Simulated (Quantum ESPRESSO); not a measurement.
**Single-point calculation, with input and output: ThSb**

ThSb (Fm-3m, 2 atoms in the cell), computed with Kohn-Sham DFT of a periodic cell, PBE, unnamed-code NC SR PBE actinides with PseudoDojo, no spin polarisation (Quantum ESPRESSO 7.5).

The structure derives from an entry of the Crystallography Open Database. The volume is scaled by 1.04.

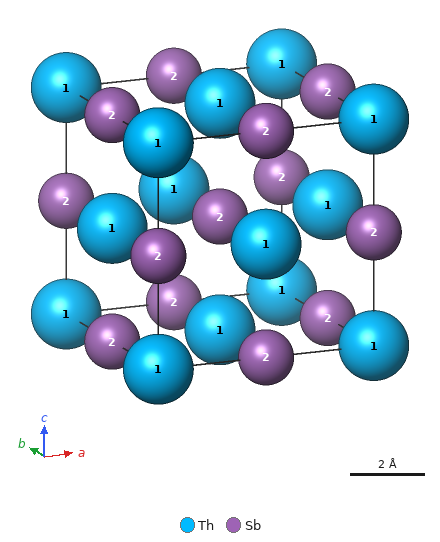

Figure 1. The structure (spheres-only view of the cell 4 times as large as that of the calculation, set on its symmetry axes, seen slightly off an axis; atoms are numbered from 1 in the order of the input).

Input file:
```
&CONTROL
  calculation = 'scf'
  prefix = 'pwscf'
  outdir = './tmp'
  pseudo_dir = './pseudo'
  tprnfor = .true.
  tstress = .true.
  disk_io = 'nowf'
/
&SYSTEM
  ibrav = 0
  nat = 2
  ntyp = 2
  ecutwfc = 80
  nbnd = 27
  occupations = 'smearing'
  smearing = 'fd'
  degauss = 0.00367493
/
&ELECTRONS
  conv_thr = 4d-10
  electron_maxstep = 120
  mixing_beta = 0.5
/
ATOMIC_SPECIES
Th   232.0377 Th.upf
Sb   121.7600 Sb.upf
CELL_PARAMETERS angstrom
   0.0000000000    3.2005705567    3.2005705567
   3.2005705567    0.0000000000    3.2005705567
   3.2005705567    3.2005705567    0.0000000000
ATOMIC_POSITIONS crystal
Th     0.0000000000    0.0000000000    0.0000000000
Sb     0.5000000000    0.5000000000    0.5000000000
K_POINTS automatic
7 7 7 0 0 0
```

Hardware: 2 threads of Arm Neoverse V1, 24 GiB of memory available, shared host.

Run as:
```bash
OMP_NUM_THREADS=2 pw.x -in pw.in > pw.out
```

The program's output:
```
This program is part of the open-source Quantum ESPRESSO suite
     for quantum simulation of materials; please cite
         "P. Giannozzi et al., J. Phys.:Condens. Matter 21 395502 (2009);
         "P. Giannozzi et al., J. Phys.:Condens. Matter 29 465901 (2017);
         "P. Giannozzi et al., J. Chem. Phys. 152 154105 (2020);
          URL
     in publications or presentations arising from this work. More details at

     Message from routine setup:
     using ibrav=0 with symmetry is DISCOURAGED, use correct ibrav instead

     G-vector sticks info
     --------------------
     sticks:   dense  smooth     PW     G-vecs:    dense   smooth      PW
     Sum        1627    1627    463                42735    42735    6615

     Using Slab Decomposition

     bravais-lattice index     =            0
     lattice parameter (alat)  =       8.5534  a.u.
     unit-cell volume          =     442.4955 (a.u.)^3
     number of atoms/cell      =            2
     number of atomic types    =            2
     number of electrons       =        37.00
     number of Kohn-Sham states=           27
     kinetic-energy cutoff     =      80.0000  Ry
     charge density cutoff     =     320.0000  Ry
     scf convergence threshold =      4.0E-10
     mixing beta               =       0.5000
     number of iterations used =            8  plain     mixing
     Exchange-correlation= PBE
                           (   1   4   3   4   0   0   0)

     celldm(1)=   8.553449  celldm(2)=   0.000000  celldm(3)=   0.000000
     celldm(4)=   0.000000  celldm(5)=   0.000000  celldm(6)=   0.000000

     crystal axes: (cart. coord. in units of alat)
               a(1) = (   0.000000   0.707107   0.707107 )
               a(2) = (   0.707107   0.000000   0.707107 )
               a(3) = (   0.707107   0.707107   0.000000 )

     reciprocal axes: (cart. coord. in units 2 pi/alat)
               b(1) = ( -0.707107  0.707107  0.707107 )
               b(2) = (  0.707107 -0.707107  0.707107 )
               b(3) = (  0.707107  0.707107 -0.707107 )

     PseudoPot. # 1 for Th read from file:
     Th.upf
     Pseudo is Norm-conserving + core correction, Zval = 22.0
     Generated using ONCVPSP code by D. R. Hamann
     Using radial grid of 1608 points,  8 beta functions with:
                l(1) =   0
                l(2) =   0
                l(3) =   1
                l(4) =   1
                l(5) =   2
                l(6) =   2
                l(7) =   3
                l(8) =   3

     PseudoPot. # 2 for Sb read from file:
     Sb.upf
     Pseudo is Norm-conserving + core correction, Zval = 15.0
     Generated using ONCVPSP code by D. R. Hamann
     Using radial grid of 1434 points,  6 beta functions with:
                l(1) =   0
                l(2) =   0
                l(3) =   1
                l(4) =   1
                l(5) =   2
                l(6) =   2

     atomic species   valence    mass     pseudopotential
     Th               22.00   232.03770     Th( 1.00)
     Sb               15.00   121.76000     Sb( 1.00)

     48 Sym. Ops., with inversion, found

   Cartesian axes

     site n.     atom                  positions (alat units)
         1        Th     tau(   1) = (   0.0000000   0.0000000   0.0000000  )
         2        Sb     tau(   2) = (   0.7071068   0.7071068   0.7071068  )

     number of k points=    20  Fermi-Dirac smearing, width (Ry)=  0.0037
                       cart. coord. in units 2pi/alat
        k(    1) = (   0.0000000   0.0000000   0.0000000), wk =   0.0058309
        k(    2) = (   0.1010153   0.1010153  -0.1010153), wk =   0.0466472
        k(    3) = (   0.2020305   0.2020305  -0.2020305), wk =   0.0466472
        k(    4) = (   0.3030458   0.3030458  -0.3030458), wk =   0.0466472
        k(    5) = (   0.2020305  -0.0000000   0.0000000), wk =   0.0349854
        k(    6) = (   0.3030458   0.1010153  -0.1010153), wk =   0.1399417
        k(    7) = (   0.4040610   0.2020305  -0.2020305), wk =   0.1399417
        k(    8) = (  -0.2020305  -0.4040610   0.4040610), wk =   0.1399417
        k(    9) = (  -0.1010153  -0.3030458   0.3030458), wk =   0.1399417
        k(   10) = (  -0.0000000  -0.2020305   0.2020305), wk =   0.0699708
        k(   11) = (   0.4040610  -0.0000000   0.0000000), wk =   0.0349854
        k(   12) = (   0.5050763   0.1010153  -0.1010153), wk =   0.1399417
        k(   13) = (  -0.1010153  -0.5050763   0.5050763), wk =   0.1399417
        k(   14) = (   0.0000000  -0.4040610   0.4040610), wk =   0.0699708
        k(   15) = (   0.6060915  -0.0000000   0.0000000), wk =   0.0349854
        k(   16) = (  -0.0000000  -0.6060915   0.6060915), wk =   0.0699708
        k(   17) = (   0.4040610   0.2020305   0.0000000), wk =   0.1399417
        k(   18) = (  -0.2020305  -0.4040610   0.6060915), wk =   0.2798834
        k(   19) = (  -0.1010153  -0.5050763   0.7071068), wk =   0.1399417
        k(   20) = (   0.0000000  -0.4040610   0.6060915), wk =   0.1399417

     Dense  grid:    42735 G-vectors     FFT dimensions: (  50,  50,  50)

     Initial potential from superposition of free atoms

     starting charge      36.9938, renormalised to      37.0000
     Starting wfcs are   31 randomized atomic wfcs

     Self-consistent Calculation

     iteration #  1     ecut=    80.00 Ry     beta= 0.50
     Davidson diagonalization with overlap
     ethr =  1.00E-02,  avg # of iterations =  2.1

     Threshold (ethr) on eigenvalues was too large:
     Diagonalizing with lowered threshold

     Davidson diagonalization with overlap
     ethr =  1.22E-04,  avg # of iterations =  5.0

     total energy              =    -528.96506660 Ry
     estimated scf accuracy    <       0.04837391 Ry

     iteration #  2     ecut=    80.00 Ry     beta= 0.50
     Davidson diagonalization with overlap
     ethr =  1.31E-04,  avg # of iterations =  3.5

     total energy              =    -528.97522339 Ry
     estimated scf accuracy    <       0.00635869 Ry

     iteration #  3     ecut=    80.00 Ry     beta= 0.50
     Davidson diagonalization with overlap
     ethr =  1.72E-05,  avg # of iterations =  3.4

     total energy              =    -528.97648183 Ry
     estimated scf accuracy    <       0.00077102 Ry

     iteration #  4     ecut=    80.00 Ry     beta= 0.50
     Davidson diagonalization with overlap
     ethr =  2.08E-06,  avg # of iterations =  5.5

     total energy              =    -528.97653769 Ry
     estimated scf accuracy    <       0.00007295 Ry

     iteration #  5     ecut=    80.00 Ry     beta= 0.50
     Davidson diagonalization with overlap
     ethr =  1.97E-07,  avg # of iterations =  4.5

     total energy              =    -528.97655383 Ry
     estimated scf accuracy    <       0.00000575 Ry

     iteration #  6     ecut=    80.00 Ry     beta= 0.50
     Davidson diagonalization with overlap
     ethr =  1.55E-08,  avg # of iterations =  4.7

     total energy              =    -528.97655508 Ry
     estimated scf accuracy    <       0.00000036 Ry

     iteration #  7     ecut=    80.00 Ry     beta= 0.50
     Davidson diagonalization with overlap
     ethr =  9.86E-10,  avg # of iterations =  5.0

     total energy              =    -528.97655525 Ry
     estimated scf accuracy    <       0.00000006 Ry

     iteration #  8     ecut=    80.00 Ry     beta= 0.50
     Davidson diagonalization with overlap
     ethr =  1.64E-10,  avg # of iterations =  4.2

     total energy              =    -528.97655526 Ry
     estimated scf accuracy    <          1.1E-09 Ry

     iteration #  9     ecut=    80.00 Ry     beta= 0.50
     Davidson diagonalization with overlap
     ethr =  2.92E-12,  avg # of iterations =  5.2

     End of self-consistent calculation

          k = 0.0000 0.0000 0.0000 (  5329 PWs)   bands (ev):

   -70.4499 -70.4499 -70.4416 -70.4416 -70.4416 -26.1009 -14.4728 -14.4728
   -14.4313 -14.4313 -14.4313  -3.8338  -3.8338  -3.8338   3.9006  13.0488
    13.0488  13.0488  14.2519  14.2519  14.2519  15.1009  15.1009  15.1164
    16.0235  16.0235  16.0235

          k = 0.1010 0.1010-0.1010 (  5336 PWs)   bands (ev):

   -70.4499 -70.4499 -70.4416 -70.4416 -70.4416 -26.0989 -14.4735 -14.4735
   -14.4312 -14.4310 -14.4310  -3.9183  -3.8346  -3.8346   4.1755  12.0843
    12.5149  12.5149  14.2245  14.4760  14.4760  15.4219  15.4219  15.4577
    16.0289  16.0833  16.0833

          k = 0.2020 0.2020-0.2020 (  5339 PWs)   bands (ev):

   -70.4499 -70.4499 -70.4416 -70.4416 -70.4416 -26.0943 -14.4752 -14.4752
   -14.4310 -14.4302 -14.4302  -4.0969  -3.8363  -3.8363   4.8584  10.6082
    11.7682  11.7682  14.3613  14.9437  14.9437  15.6882  15.6882  15.8119
    16.0412  16.2750  16.2750

          k = 0.3030 0.3030-0.3030 (  5333 PWs)   bands (ev):

   -70.4499 -70.4499 -70.4416 -70.4416 -70.4416 -26.0907 -14.4766 -14.4766
   -14.4308 -14.4295 -14.4295  -4.2303  -3.8376  -3.8376   5.5357   9.5529
    11.3382  11.3382  14.7878  15.2957  15.2957  15.7756  15.7756  15.9498
    16.0511  16.5838  16.5838

          k = 0.2020-0.0000 0.0000 (  5321 PWs)   bands (ev):

   -70.4499 -70.4499 -70.4416 -70.4416 -70.4416 -26.0982 -14.4744 -14.4725
   -14.4316 -14.4307 -14.4307  -3.9020  -3.8569  -3.8569   4.2349  11.5681
    12.7887  12.7887  13.7100  14.8100  14.8100  15.1775  15.4508  15.4874
    16.0520  16.0966  16.0966

          k = 0.3030 0.1010-0.1010 (  5337 PWs)   bands (ev):

   -70.4499 -70.4499 -70.4416 -70.4416 -70.4416 -26.0946 -14.4753 -14.4730
   -14.4315 -14.4300 -14.4299  -4.0345  -3.8722  -3.8579   4.6863  10.7436
    12.0975  12.3186  13.7859  15.0665  15.1633  15.4805  15.6322  15.7580
    16.0414  16.2282  16.3468

          k = 0.4041 0.2020-0.2020 (  5364 PWs)   bands (ev):

   -70.4499 -70.4499 -70.4416 -70.4416 -70.4416 -26.0907 -14.4753 -14.4748
   -14.4310 -14.4295 -14.4292  -4.1731  -3.8724  -3.8692   5.2483  10.0344
    11.4992  11.7176  14.2726  15.2679  15.3758  15.6838  15.7243  15.9179
    16.0154  16.4675  16.7902

          k =-0.2020-0.4041 0.4041 (  5349 PWs)   bands (ev):

   -70.4499 -70.4499 -70.4416 -70.4416 -70.4416 -26.0895 -14.4764 -14.4746
   -14.4305 -14.4295 -14.4291  -4.2133  -3.8964  -3.8500   5.4857   9.7144
    11.3950  11.4770  14.8542  15.1756  15.2838  15.7095  15.7679  15.9526
    15.9987  16.6859  16.7511

          k =-0.1010-0.3030 0.3030 (  5357 PWs)   bands (ev):

   -70.4499 -70.4499 -70.4416 -70.4416 -70.4416 -26.0919 -14.4766 -14.4737
   -14.4307 -14.4298 -14.4298  -4.1338  -3.9068  -3.8291   5.1419  10.1402
    11.4587  11.8565  14.5892  14.9150  15.3292  15.5725  15.7738  15.8840
    16.0005  16.3960  16.6574

          k =-0.0000-0.2020 0.2020 (  5328 PWs)   bands (ev):

   -70.4499 -70.4499 -70.4416 -70.4416 -70.4416 -26.0960 -14.4754 -14.4732
   -14.4311 -14.4306 -14.4303  -4.0003  -3.8822  -3.8222   4.5539  11.1100
    11.8911  12.3741  14.3777  14.5338  15.0548  15.3455  15.6869  15.6918
    16.0198  16.1687  16.2600

          k = 0.4041-0.0000 0.0000 (  5369 PWs)   bands (ev):

   -70.4499 -70.4499 -70.4416 -70.4416 -70.4416 -26.0926 -14.4738 -14.4717
   -14.4321 -14.4291 -14.4291  -4.0367  -3.9095  -3.9095   4.7043  10.6937
    12.6674  12.6674  13.0228  15.3486  15.4297  15.4297  15.5255  15.8108
    16.1333  16.3490  16.3490

          k = 0.5051 0.1010-0.1010 (  5333 PWs)   bands (ev):

   -70.4499 -70.4499 -70.4416 -70.4416 -70.4416 -26.0897 -14.4723 -14.4719
   -14.4319 -14.4286 -14.4284  -4.1118  -3.9410  -3.9203   4.8774  10.8373
    12.0103  12.3665  13.4075  15.4458  15.4784  15.6058  15.6259  15.9074
    16.0511  16.5159  16.9382

          k =-0.1010-0.5051 0.5051 (  5356 PWs)   bands (ev):

   -70.4499 -70.4499 -70.4416 -70.4416 -70.4416 -26.0882 -14.4744 -14.4710
   -14.4310 -14.4289 -14.4283  -4.1331  -4.0021  -3.8967   5.1266  10.6099
    11.6938  11.8448  14.1030  15.3232  15.3529  15.6309  15.7117  15.9456
    15.9802  16.5138  17.1282

          k = 0.0000-0.4041 0.4041 (  5338 PWs)   bands (ev):

   -70.4499 -70.4499 -70.4416 -70.4416 -70.4416 -26.0892 -14.4762 -14.4718
   -14.4301 -14.4298 -14.4290  -4.1229  -4.0083  -3.8562   5.2752  10.1187
    11.4953  11.7938  14.9746  15.0559  15.1082  15.5209  15.7672  15.9332
    15.9652  16.6825  16.7189

          k = 0.6061-0.0000 0.0000 (  5354 PWs)   bands (ev):

   -70.4499 -70.4499 -70.4416 -70.4416 -70.4416 -26.0884 -14.4712 -14.4689
   -14.4325 -14.4277 -14.4277  -4.1305  -3.9524  -3.9524   4.6756  11.5436
    12.6304  12.7692  12.7692  15.4791  15.5420  15.6487  15.6487  15.9337
    16.2248  16.6830  16.6830

          k =-0.0000-0.6061 0.6061 (  5366 PWs)   bands (ev):

   -70.4499 -70.4499 -70.4416 -70.4416 -70.4416 -26.0877 -14.4721 -14.4685
   -14.4321 -14.4279 -14.4277  -4.1252  -3.9953  -3.9420   4.7757  11.8143
    11.8236  12.4623  13.2662  15.4547  15.5020  15.6433  15.6812  15.9464
    16.0532  16.4765  17.5193

          k = 0.4041 0.2020 0.0000 (  5333 PWs)   bands (ev):

   -70.4499 -70.4499 -70.4416 -70.4416 -70.4416 -26.0914 -14.4752 -14.4725
   -14.4313 -14.4294 -14.4291  -4.0942  -3.9398  -3.8628   4.9842  10.4200
    11.7741  12.0745  14.0181  15.2962  15.3815  15.4497  15.7147  15.8736
    16.0032  16.4262  16.7701

          k =-0.2020-0.4041 0.6061 (  5344 PWs)   bands (ev):

   -70.4499 -70.4499 -70.4416 -70.4416 -70.4416 -26.0889 -14.4753 -14.4719
   -14.4306 -14.4296 -14.4285  -4.1471  -3.9689  -3.8846   5.2233  10.2831
    11.5791  11.7703  14.4942  15.0914  15.4230  15.6008  15.7462  15.9388
    15.9608  16.6645  16.8433

          k =-0.1010-0.5051 0.7071 (  5352 PWs)   bands (ev):

   -70.4499 -70.4499 -70.4416 -70.4416 -70.4416 -26.0881 -14.4732 -14.4694
   -14.4316 -14.4286 -14.4277  -4.1125  -3.9866  -3.9460   4.9107  11.2237
    11.8902  11.9942  13.8446  15.3043  15.5394  15.6109  15.6929  15.9390
    15.9811  16.7677  16.8894

          k = 0.0000-0.4041 0.6061 (  5360 PWs)   bands (ev):

   -70.4499 -70.4499 -70.4416 -70.4416 -70.4416 -26.0877 -14.4746 -14.4693
   -14.4306 -14.4296 -14.4277  -4.0635  -4.0632  -3.9324   5.0688  10.8479
    11.7754  11.8165  14.4135  14.9666  15.5340  15.5940  15.7209  15.9252
    15.9450  16.6067  17.1029

     the Fermi energy is    14.2654 ev

!    total energy              =    -528.97655526 Ry
     estimated scf accuracy    <          9.3E-11 Ry
     smearing contrib. (-TS)   =      -0.00095595 Ry
     internal energy E=F+TS    =    -528.97559931 Ry

     The total energy is F=E-TS. E is the sum of the following terms:
     one-electron contribution =    -242.68987778 Ry
     hartree contribution      =     123.41387620 Ry
     xc contribution           =     -81.51189424 Ry
     ewald contribution        =    -328.18770349 Ry

     convergence has been achieved in   9 iterations

     Forces acting on atoms (cartesian axes, Ry/au):

     atom    1 type  1   force =    -0.00000000    0.00000000   -0.00000000
     atom    2 type  2   force =     0.00000000   -0.00000000   -0.00000000

     Total force =     0.000000     Total SCF correction =     0.000000

     Computing stress (Cartesian axis) and pressure

          total   stress  (Ry/bohr**3)                   (kbar)     P=      -10.73
  -0.00007293  -0.00000000  -0.00000000          -10.73       -0.00       -0.00
  -0.00000000  -0.00007293   0.00000000           -0.00      -10.73        0.00
  -0.00000000   0.00000000  -0.00007293           -0.00        0.00      -10.73

=------------------------------------------------------------------------------=
   JOB DONE.
=------------------------------------------------------------------------------=
```

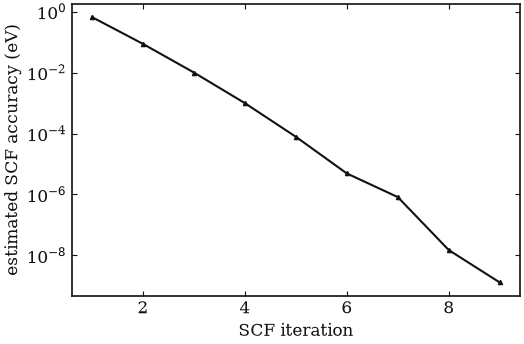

Figure 2. Convergence of the self-consistent field: estimated SCF accuracy against the iteration. The field takes 9 iterations in all.

Key numbers:

```tsv
quantity	value
outcome	converged
space group (tolerance 0.01 Å)	Fm-3m (225)
electrons treated	37
free energy	−7197.0927 eV
Fermi energy	14.265 eV
gap on the k-point mesh	none (metallic)
pressure	−1.07 GPa
largest force (length of the vector)	under 0.001 eV/Å
wall time	1.7 min (CPU time 3.3 min)
peak memory	0.13 GiB
```

Spin–orbit coupling is left out, which matters for Th.
